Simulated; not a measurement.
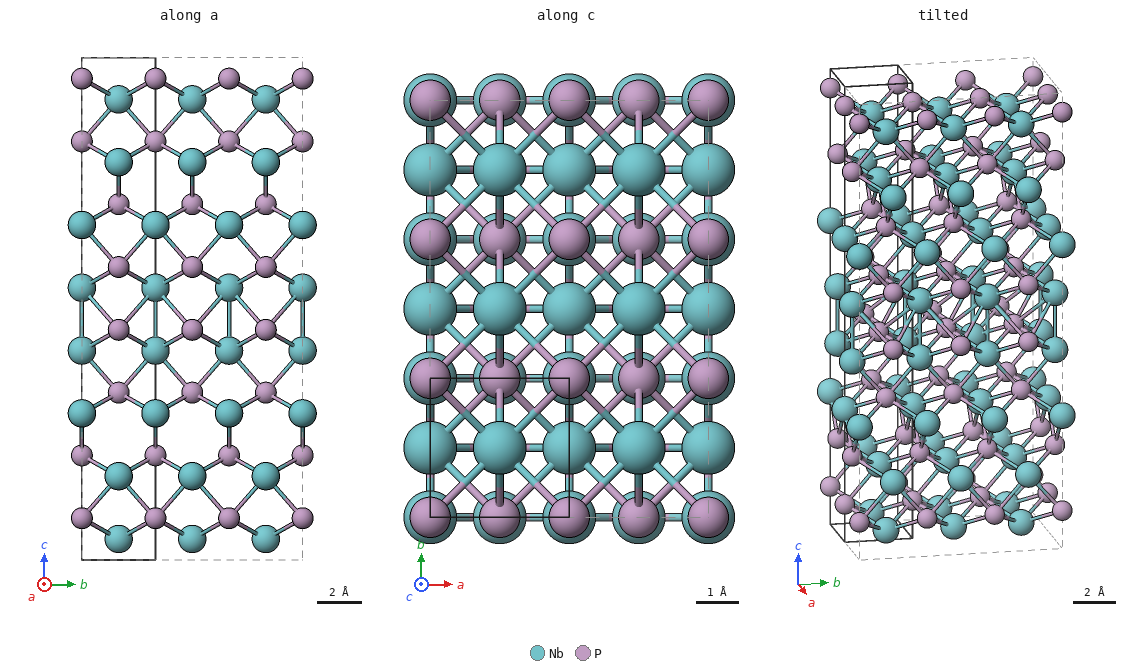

Drawn in the ball-and-stick manner and seen along the a axis, along the c axis and slightly off an axis. Shown are 2×3×1 repeats of the conventional unit cell, one of them outlined in solid lines.

- The formula is NbP.
- The structure has Amm2 (No. 38) symmetry and a base-centred orthorhombic lattice.
- The cell comprises 8 formula units: 8 Nb, 8 P.
- Within bonding distance, the neighbour counts come to Nb 6 to 9 (mean 7.0) and P 6 to 8 (mean 6.5). Some metal-metal contacts may not be counted.
- The bonds build a three-dimensional framework.

Source of the structure: a structure listed in the Materials Project. The cell was then strained or its atoms displaced on purpose. An electronic-structure calculation with the program was run on it.

At this level of theory the run's own cell isn't at rest (forces up to 1.2 eV/Å), so its distances can differ from those at equilibrium, the more so the softer the solid.

The PBE single point behind this (8 atoms in its input) took 68 s of wall time on 2 threads of Arm Neoverse V2, with a peak memory of 1 GiB. The host was shared, so the time is rough. The program was a development build.
